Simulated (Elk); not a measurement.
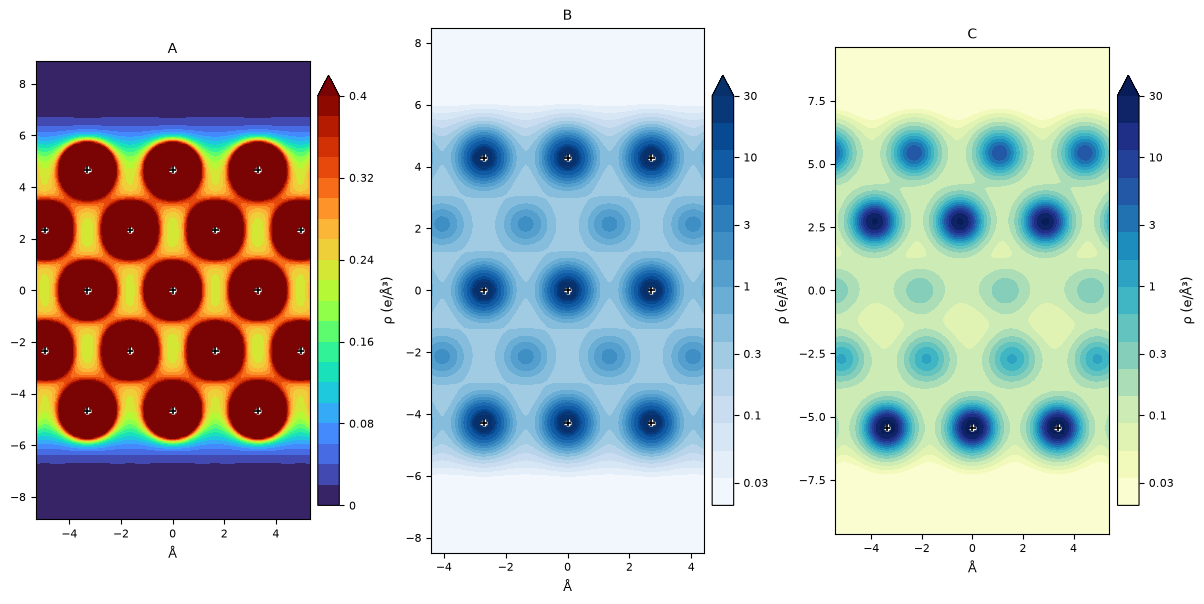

The total electron density of 3 systems, each on a plane through atoms (crosses mark nuclei in the plane).

Theory: Elk, Kohn-Sham DFT of a periodic cell, PBE, APW+lo.

System 1: In (slab), the (100) plane of the calculation cell, a cut from vacuum to vacuum. 

```xyz
5
Lattice="3.2523 0.0000 0.0000 -1.6261 2.9605 0.0000 0.0000 0.0000 25.8710" Properties=species:S:1:pos:R:3 pbc="T T T"
In    0.0000    1.7864    7.5000
In    1.6262    0.6123   10.2178
In    1.6261    2.3987   12.9355
In    0.0000    1.2245   15.6533
In    1.6261    0.0504   18.3710
```

System 2: Ru (slab), the (100) plane of the calculation cell, a cut from vacuum to vacuum. Not relaxed (largest force component 0.8 eV/Å).

```
Ru
1.0
     2.70580    0.00000    0.00000
    -1.35290    2.34329    0.00000
     0.00000    0.00000   23.56380
Ru
5
Direct
  0.33333 0.66667 0.31828
  0.66667 0.33333 0.40914
  0.33333 0.66667 0.50000
  0.66667 0.33333 0.59086
  0.33333 0.66667 0.68172
```

System 3: Ta (slab), the (11̄0) plane of the calculation cell, a cut from vacuum to vacuum. Not relaxed (largest force component 0.4 eV/Å).

```cif
data_structure
_symmetry_space_group_name_H-M 'P 1'
_symmetry_Int_Tables_number 1
_cell_length_a 2.8601
_cell_length_b 2.8601
_cell_length_c 24.3411
_cell_angle_alpha 90.000
_cell_angle_beta 90.000
_cell_angle_gamma 109.471
_cell_volume 187.73
loop_
_atom_site_label
_atom_site_type_symbol
_atom_site_fract_x
_atom_site_fract_y
_atom_site_fract_z
_atom_site_occupancy
Ta1 Ta 0.50000 0.50000 0.30812 1
Ta2 Ta 0.00000 0.00000 0.40406 1
Ta3 Ta 0.50000 0.50000 0.50000 1
Ta4 Ta 0.00000 0.00000 0.59594 1
Ta5 Ta 0.50000 0.50000 0.69188 1
```

Q: Match each panel to its system.

A: Panel A is system 3, Ta: the plane holds Ta. Ta–Ta (2.86 Å): ρ is about 0.32 e/Å³ halfway. Panel B is system 2, Ru: the plane holds Ru. Ru–Ru (2.71 Å): the density is about 0.39 e/Å³ at the midpoint. Panel C is system 1, In: the plane holds In. In–In (3.38 Å): the density is about 0.12 e/Å³ at the midpoint.

Cost: 3 timed runs behind this (PBE single point; inputs of 5 atoms) took 65 to 71 s of wall time each, on 8 threads of Arm Neoverse V2. Launch command: `OMP_NUM_THREADS=8 elk`. The hosts were shared with other jobs.
